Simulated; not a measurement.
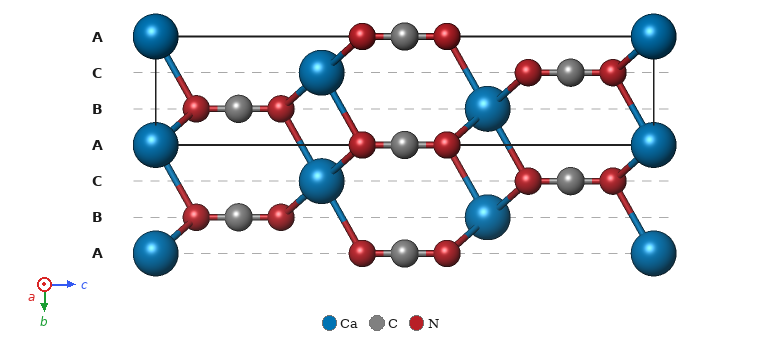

Projection along an edge of the hexagonal mesh, stacking direction c to the right. The dashed lines mark the three columns A (0, 0), B (1/3, 2/3) and C (2/3, 1/3). The sequence starts with the first layer at or above the cell's origin.

CaCN₂ (space group R-3m, No. 166): a calculation's input that goes back to an entry of the Crystallography Open Database (an earlier step may have relaxed or displaced it).

Q: Read off the stacking sequence over one period.

A: Ca(A) – N(B) – C(B) – N(B) – Ca(C) – N(A) – C(A) – N(A) – Ca(B) – N(C) – C(C) – N(C) (twelve layers in 14.71 Å).

Q: How are the N layers alone stacked?

A: N layers alone: BBAACC, a sequence in which some neighbouring layers lie directly above each other.

Q: Which positions between or in the N layers do the other atoms fill?

A: C: three linear sites; Ca: three octahedral sites (per hexagonal cell).

Cost: the PBE single point behind this (16 atoms in its input) took 2.7 s on 4 threads (processor not recorded). The command was `dft run input.yaml --threads 4 --pin off --max-ram 5120MiB --backend cpu --events-out ev --progress --plain --runs-dir out`. The program was a development build.
